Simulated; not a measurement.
# CaCuO2: magnetic order and moments

The task, for CaCuO2: make a base run at the listed cell, then find which magnetic order is lowest.

A COD entry behind a cell of this session may itself be a prediction, so a difference from it is no test against experiment.

Method: DFT PBE, scalar-relativistic, plane waves, PAW for the base; runs at other levels say so in their headings and inputs.

## (1) The system as given

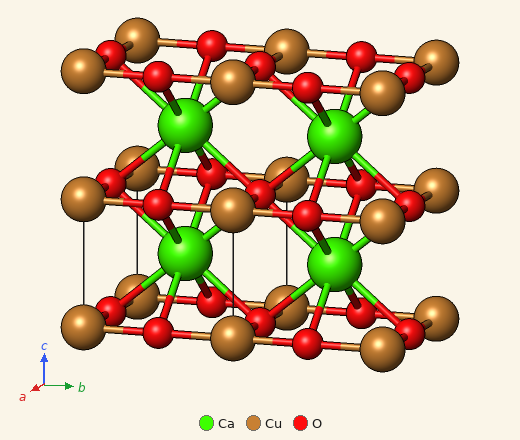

Start, viewed slightly off an axis; calcium green, copper orange, oxygen red. 1×2×2 cells are drawn. Atoms on the faces are drawn again on the opposite ones.

Coordinates:

```xyz
4
Lattice="3.8970 0.0000 0.0000 0.0000 3.8970 0.0000 0.0000 0.0000 3.2110" Properties=species:S:1:pos:R:3 pbc="T T T"
Ca    1.9485    1.9485    1.6055
Cu    0.0000    0.0000    0.0000
O     0.0000    1.9485    0.0000
O     1.9485    0.0000    0.0000
```

Source of the structure: the Crystallography Open Database. It is taken as it stands there.

## (2) Quick check of gap, pressure and forces

Input file input.yaml:

```yaml
crystal:
  lattice:
    - [3.897, 0.0, 0.0]
    - [0.0, 3.897, 0.0]
    - [0.0, 0.0, 3.211]
  atoms:
    - { symbol: Ca, position: [0.5, 0.5, 0.5] }
    - { symbol: Cu, position: [0.0, 0.0, 0.0], spin: 1.0 }
    - { symbol: O, position: [0.0, 0.5, 0.0] }
    - { symbol: O, position: [0.5, 0.0, 0.0] }
basis:
  ecutwfc: 420
kpoints:
  mp_grid: { grid: [6, 6, 6] }
hamiltonian:
  xc: pbe
scf:
  occupations: { method: gaussian, width: 0.1 }
output:
  forces: true
  stress: true
  eigenvalues: true
  populations: true
magnetization:
  spin_polarized: true
```

Started as:

```
$ dft run input.yaml --threads 1 --pin off --max-ram 2560MiB --backend cpu --events-out ev --progress --plain --runs-dir out
```

Log (excerpt; [...] marks lines left out):

```text
[...]
SCF converged after 19 iterations
Magnetization: 0.1280 μB (20.5640 up, 20.4360 down)
Absolute magnetization: 0.1319 μB (∫|ρ↑−ρ↓|, with the PAW one-centre terms)
Spin contamination: 0.0002 ħ² per cell (⟨S²⟩ above its minimum at these occupations)
Per-site moments (μB) at R_I (Å): [(-0.0007005545937825977, 1.0414528345732343), (0.07754345898685301, 0.80375625), (0.022047359455767686, 0.80375625), (0.022047359455767784, 0.80375625)]
Free energy (F): -9578.994815 eV
[...]
E sigma→0 (E₀):  -9578.991121 eV
Entropy (-TS):   -0.007387 eV (-1.847 meV/atom)
Fermi energy:    10.038324 eV
[...]
--- Forces (eV/Å), atoms counted from 1 ---
  atom   1  Ca     0.00000000    -0.00000000    -0.00000000
  atom   2  Cu     0.00000000     0.00000000     0.00000000
  atom   3  O      0.00000000    -0.00000000     0.00000000
  atom   4  O      0.00000000    -0.00000000    -0.00000000
[...]
--- Stress (GPa, compression-positive) ---
       -2.462003      -0.000000       0.000000
       -0.000000      -2.462003       0.000000
        0.000000       0.000000      -0.456509
  P = ⅓ Tr σ = -1.7935 GPa (-17.935 kbar)
--- Band table (eV; the first three rows and the last of 80) ---
  k-point 0 ↑: bands = ["-102.6476", "-60.1437", "-60.1437", "-59.7602", "-29.1537", "-10.1855", "-10.1855", "-9.9525", "-8.1856", "-7.0330", "5.6283", "5.6283", "6.8918", "7.2034", "7.5441", "7.5441", "7.7857", "7.9106", "8.5232", "8.5232", "8.6265", "11.5654", "14.1040", "15.5921", [...]
--- Löwdin populations: 4 sites ---
  site symbol       q [e]    m [muB]
     0     Ca      8.3492    -0.0006
     1     Cu     18.0402     0.0704
     2      O      7.0999     0.0288
     3      O      7.0999     0.0288
  spilling = 0.010020 (of n_electrons = 41.000000)
```

It took 8.2 s on 1 thread of Intel Xeon Platinum 8375C at 2.90GHz (Ice Lake), shared host; peak memory 0.43 GiB.

By site:

```csv
atom,moment in the atom's sphere (μB),Löwdin electrons
Ca1,0.00,8.35
Cu2,0.08,18.04
O3,0.02,7.10
O4,0.02,7.10
```

The Löwdin counts miss 0.41 of the 41 electrons, which the atomic orbitals do not span, so they are no charges.

The probe gives pressure -1.8 GPa, largest force 0.00 eV/Å, gap on this mesh none (metal). By this gap the next run takes a mesh of 12×12×14.

## (3) Base run on a denser mesh

Input file input.yaml:

```yaml
crystal:
  lattice:
    - [3.897, 0.0, 0.0]
    - [0.0, 3.897, 0.0]
    - [0.0, 0.0, 3.211]
  atoms:
    - { symbol: Ca, position: [0.5, 0.5, 0.5] }
    - { symbol: Cu, position: [0.0, 0.0, 0.0], spin: 0.16 }
    - { symbol: O, position: [0.0, 0.5, 0.0], spin: 0.04 }
    - { symbol: O, position: [0.5, 0.0, 0.0], spin: 0.04 }
basis:
  ecutwfc: 420
kpoints:
  mp_grid: { grid: [12, 12, 14] }
hamiltonian:
  xc: pbe
scf:
  occupations: { method: gaussian, width: 0.1 }
output:
  forces: true
  stress: true
  eigenvalues: true
  populations: true
magnetization:
  spin_polarized: true
```

Started as:

```
$ dft run input.yaml --threads 1 --pin off --max-ram 2560MiB --backend cpu --events-out ev --progress --plain --runs-dir out
```

Log (excerpt; [...] marks lines left out):

```text
Warning: RAYON_NUM_THREADS=1 ignored (pool sized by the plan → 1); use --threads N
[...]
Pseudopotentials: kind: paw
Pseudopotential: Ca, paw, valence charge 10, recommended cutoff 420 eV (normal), Ca.paw
Pseudopotential: Cu, paw, valence charge 19, recommended cutoff 420 eV (normal), Cu.paw
Pseudopotential: O, paw, valence charge 6, recommended cutoff 420 eV (normal), O.paw
Functional definition: PBE
[...]
Crystal: 4 atoms, lattice volume = 48.764 Å³
Basis set: ecut = 420 eV, 979 PW (Γ), exchange–correlation on 54×54×48 points (8 copies of the dense FFT grid, shifted against one another)
Bands: 25, of which v1, the nominal top of the filled ones, is band 21 counted from 1 (20 counted from 0)
Symmetry: 16 space group operations
Space group: P4/mmm (ITA 123), of the structure as read, at distance tolerance 3.7e-5 Å
Magnetic group: BNS 123.339 (UNI 999), of the structure as read, at distance tolerance 3.7e-5 Å
k-points: 224 of 2016
[...]
Starting moments: Σ|m| = 0.24 μB on 3 of 4 sites
[...]
WARN: the starting moments were not kept: the SCF closed with an absolute magnetisation of 3.6e-6 μB, where they sum to 0.24 μB in size (3 sites). That is at most 0.1 of that sum. Measured as dr2_m measures the in/out step, that magnetisation stands 1.1e-11 eV from none, at or under the [...]
Per-site moments (μB) at R_I (Å): [(7.726471265550573e-8, 1.0414528345732343), (-1.5163758915656828e-6, 0.80375625), (-7.343396739077357e-7, 0.80375625), (-7.343396737433949e-7, 0.80375625)]
Free energy (F): -9579.022391 eV
[...]
E sigma→0 (E₀):  -9579.020564 eV
Entropy (-TS):   -0.003654 eV (-0.914 meV/atom)
Fermi energy:    9.933856 eV
[...]
--- Forces (eV/Å), atoms counted from 1 ---
  atom   1  Ca     0.00000000    -0.00000000    -0.00000000
  atom   2  Cu    -0.00000000     0.00000000     0.00000000
  atom   3  O      0.00000000    -0.00000000     0.00000000
  atom   4  O     -0.00000000    -0.00000000    -0.00000000
[...]
--- Stress (GPa, compression-positive) ---
       -2.605874      -0.000000       0.000000
       -0.000000      -2.605874       0.000000
        0.000000       0.000000      -0.317128
  P = ⅓ Tr σ = -1.8430 GPa (-18.430 kbar)
--- Band table (eV; the first three rows and the last of 448) ---
[... band rows left out ...]
[...]
--- Löwdin populations: 4 sites ---
  site symbol       q [e]    m [muB]
     0     Ca      8.3488     0.0000
     1     Cu     18.0454    -0.0000
     2      O      7.0980    -0.0000
     3      O      7.0980    -0.0000
  spilling = 0.009992 (of n_electrons = 41.000000)
```

Wall time 50 s (1 thread of Intel Xeon Platinum 8375C at 2.90GHz (Ice Lake), shared host); peak memory 0.67 GiB.

Per atom:

```csv
atom,Löwdin electrons
Ca1,8.35
Cu2,18.05
O3,7.10
O4,7.10
```

The Löwdin counts miss 0.41 of the 41 electrons, which the atomic orbitals do not span, so they are no charges.

Read-out: -2394.7551 eV/atom at zero smearing, pressure -1.84 GPa and no gap on the mesh. The moments have vanished. The log warns that the starting moments were lost.

## (4) Start: no spin polarisation

Input file input.yaml:

```yaml
crystal:
  lattice:
    - [3.897, 0.0, 0.0]
    - [0.0, 3.897, 0.0]
    - [0.0, 0.0, 3.211]
  atoms:
    - { symbol: Ca, position: [0.5, 0.5, 0.5] }
    - { symbol: Cu, position: [0.0, 0.0, 0.0] }
    - { symbol: O, position: [0.0, 0.5, 0.0] }
    - { symbol: O, position: [0.5, 0.0, 0.0] }
basis:
  ecutwfc: 420
kpoints:
  mp_grid: { grid: [12, 12, 14] }
hamiltonian:
  xc: pbe
scf:
  occupations: { method: gaussian, width: 0.1 }
  lower_state_search: "off"
output:
  forces: true
  stress: true
  eigenvalues: true
```

Started as:

```
$ dft run input.yaml --threads 1 --pin off --max-ram 2560MiB --backend cpu --events-out ev --progress --plain --runs-dir out
```

Log (excerpt; [...] marks lines left out):

```text
Warning: RAYON_NUM_THREADS=1 ignored (pool sized by the plan → 1); use --threads N
[...]
[... 5 set-up lines as earlier in the session ...]
[...]
Crystal: 4 atoms, lattice volume = 48.764 Å³
Basis set: ecut = 420 eV, 979 PW (Γ), exchange–correlation on 54×54×48 points (8 copies of the dense FFT grid, shifted against one another)
Bands: 25, of which v1, the nominal top of the filled ones, is band 21 counted from 1 (20 counted from 0)
[... 2 set-up lines as earlier in the session ...]
k-points: 224 of 2016
[...]
SCF iter   1: F=—  HF=-9579.023490 eV  |F-HF|=—  |Δ(HF+E_count)|=         —  Δρ=5.15e-3  dr2=8.65e-3  ethr=1.77e-3  ⟨swp⟩=6.7  Hψ=27056  notcnv=0
[...]
SCF iter   8: F=-9579.022391 eV  HF=-9579.022391 eV  |F-HF|=1.76e-10  |Δ(HF+E_count)|=   1.73e-8  Δρ=5.25e-6  dr2=1.86e-8  ethr=2.44e-10  ⟨swp⟩=5.7  Hψ=23822  notcnv=0
[...]
SCF converged after 8 iterations
Free energy (F): -9579.022391 eV
[...]
E sigma→0 (E₀):  -9579.020564 eV
Entropy (-TS):   -0.003654 eV (-0.914 meV/atom)
Fermi energy:    9.933797 eV
[...]
--- Forces (eV/Å), atoms counted from 1 ---
  atom   1  Ca     0.00000000    -0.00000000    -0.00000000
  atom   2  Cu     0.00000000     0.00000000     0.00000000
  atom   3  O     -0.00000000    -0.00000000     0.00000000
  atom   4  O      0.00000000    -0.00000000    -0.00000000
[...]
--- Stress (GPa, compression-positive) ---
       -2.606052      -0.000000       0.000000
       -0.000000      -2.606052       0.000000
        0.000000       0.000000      -0.317009
  P = ⅓ Tr σ = -1.8430 GPa (-18.430 kbar)
--- Band table (eV; the first three rows and the last of 224) ---
[... band rows left out ...]
[...]
```

Run time: 16 s. Hardware: 1 thread of Intel Xeon Platinum 8375C at 2.90GHz (Ice Lake), shared host; peak memory 0.55 GiB.

Result: -2394.7551 eV/atom at zero smearing, pressure -1.84 GPa and no gap on the mesh.

## (5) Start: large parallel starting moments

Edit input.yaml of step 4 so:

```diff
@@ -7,3 +7,3 @@
     - { symbol: Ca, position: [0.5, 0.5, 0.5] }
-    - { symbol: Cu, position: [0.0, 0.0, 0.0] }
+    - { symbol: Cu, position: [0.0, 0.0, 0.0], spin: 2.5 }
     - { symbol: O, position: [0.0, 0.5, 0.0] }
@@ -23 +23,4 @@
   eigenvalues: true
+  populations: true
+magnetization:
+  spin_polarized: true
```

Started as:

```
$ dft run input.yaml --threads 1 --pin off --max-ram 2560MiB --backend cpu --events-out ev --progress --plain --runs-dir out
```

Log (excerpt; [...] marks lines left out):

```text
Warning: RAYON_NUM_THREADS=1 ignored (pool sized by the plan → 1); use --threads N
[...]
[... 5 set-up lines as earlier in the session ...]
[...]
Crystal: 4 atoms, lattice volume = 48.764 Å³
Basis set: ecut = 420 eV, 979 PW (Γ), exchange–correlation on 54×54×48 points (8 copies of the dense FFT grid, shifted against one another)
Bands: 27, of which v1, the nominal top of the filled ones, is band 21 counted from 1 (20 counted from 0)
[... 2 set-up lines as earlier in the session ...]
Magnetic group: BNS 123.339 (UNI 999), of the structure as read, at distance tolerance 3.7e-5 Å
k-points: 224 of 2016
[...]
Starting moments: Σ|m| = 2.5 μB on 1 of 4 sites
[...]
WARN: the starting moments were not kept: the SCF closed with an absolute magnetisation of 3.0e-6 μB, where they sum to 2.5 μB in size (1 site). That is at most 0.1 of that sum. Measured as dr2_m measures the in/out step, that magnetisation stands 1.0e-11 eV from none, at or under the [...]
Per-site moments (μB) at R_I (Å): [(3.5083445112417204e-8, 1.0414528345732343), (-1.6121725949740332e-6, 0.80375625), (-5.846087734245027e-7, 0.80375625), (-5.846087731489233e-7, 0.80375625)]
Free energy (F): -9579.022391 eV
[...]
E sigma→0 (E₀):  -9579.020564 eV
Entropy (-TS):   -0.003654 eV (-0.914 meV/atom)
Fermi energy:    9.933840 eV
[...]
--- Forces (eV/Å), atoms counted from 1 ---
  atom   1  Ca     0.00000000    -0.00000000    -0.00000000
  atom   2  Cu     0.00000000     0.00000000     0.00000000
  atom   3  O     -0.00000000     0.00000000     0.00000000
  atom   4  O      0.00000000    -0.00000000    -0.00000000
[...]
--- Stress (GPa, compression-positive) ---
       -2.605772      -0.000000       0.000000
       -0.000000      -2.605772       0.000000
        0.000000       0.000000      -0.317069
  P = ⅓ Tr σ = -1.8429 GPa (-18.429 kbar)
--- Band table (eV; the first three rows and the last of 448) ---
[... band rows left out ...]
[...]
--- Löwdin populations: 4 sites ---
  site symbol       q [e]    m [muB]
     0     Ca      8.3488     0.0000
     1     Cu     18.0454    -0.0000
     2      O      7.0980    -0.0000
     3      O      7.0980    -0.0000
  spilling = 0.009992 (of n_electrons = 41.000000)
```

Wall time 65 s (1 thread of Intel Xeon Platinum 8375C at 2.90GHz (Ice Lake), shared host); peak memory 0.69 GiB.

Read-out: -2394.7551 eV/atom at zero smearing, pressure -1.84 GPa and no gap on the mesh. The moments have vanished. The log warns that the starting moments were lost.

(Continued in part 2 of 2.)
